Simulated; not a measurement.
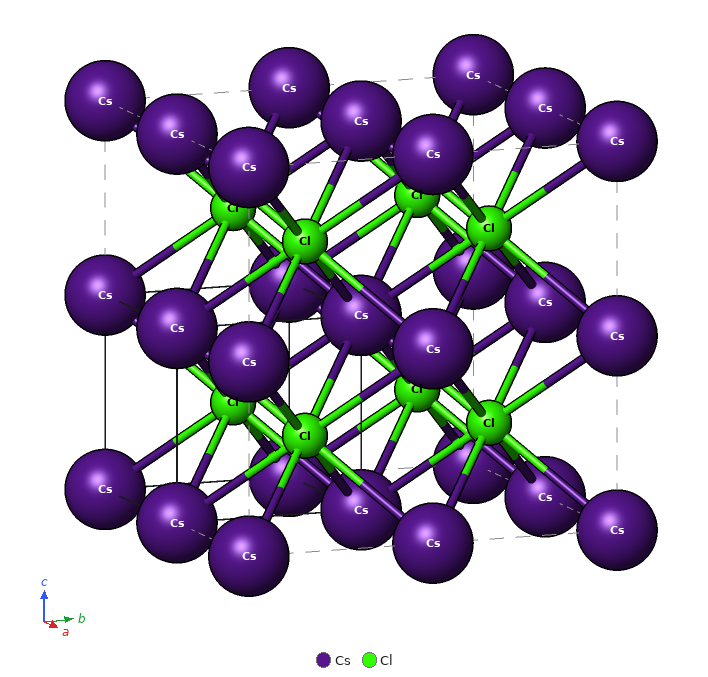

Ball-and-stick drawing of the structure, looking slightly off an axis. Solid lines give the simulation cell, repeated here 2×2×2 times.

Input
```yaml
crystal:
  lattice:
    - [4.1368323595, 0.0, 0.0]
    - [0.0, 4.1368323595, 0.0]
    - [0.0, 0.0, 4.1368323595]
  atoms:
    - { symbol: Cs, position: [0.0, 0.0, 0.0] }
    - { symbol: Cl, position: [0.5, 0.5, 0.5] }
kpoints:
  mp_grid: { grid: [6, 6, 6] }
hamiltonian:
  xc: r2scan
scf:
  occupations: { method: fixed }
dielectric: {}
```
Run as:
```sh
dft run input.yaml --threads 2 --pin off --max-ram 29491MiB --backend cpu --events-out ev --progress --plain --runs-dir out
```

Level of theory and settings: DFT, r2SCAN, plane waves, PAW, an energy cutoff of 500 eV, a 6×6×6 grid in reciprocal space, no spin polarisation.

Q: Is it conducting or gapped at this level?

A: An insulator at this level, with a gap of 5.91 eV, direct.

Q: What is the optical dielectric constant?

A: ε∞ averages 2.7.

Starting structure: a structure listed in the Materials Project. Earlier steps of the study may have refined or changed the cell and positions. An electronic-structure calculation with the program was run on it.

The run behind this (2 atoms in its input) took 8.4 s of wall time on 2 threads of AMD EPYC 7R13 (Zen 3), with a peak memory of 0.96 GiB. The host was shared, so the time is rough. The program was a development build.
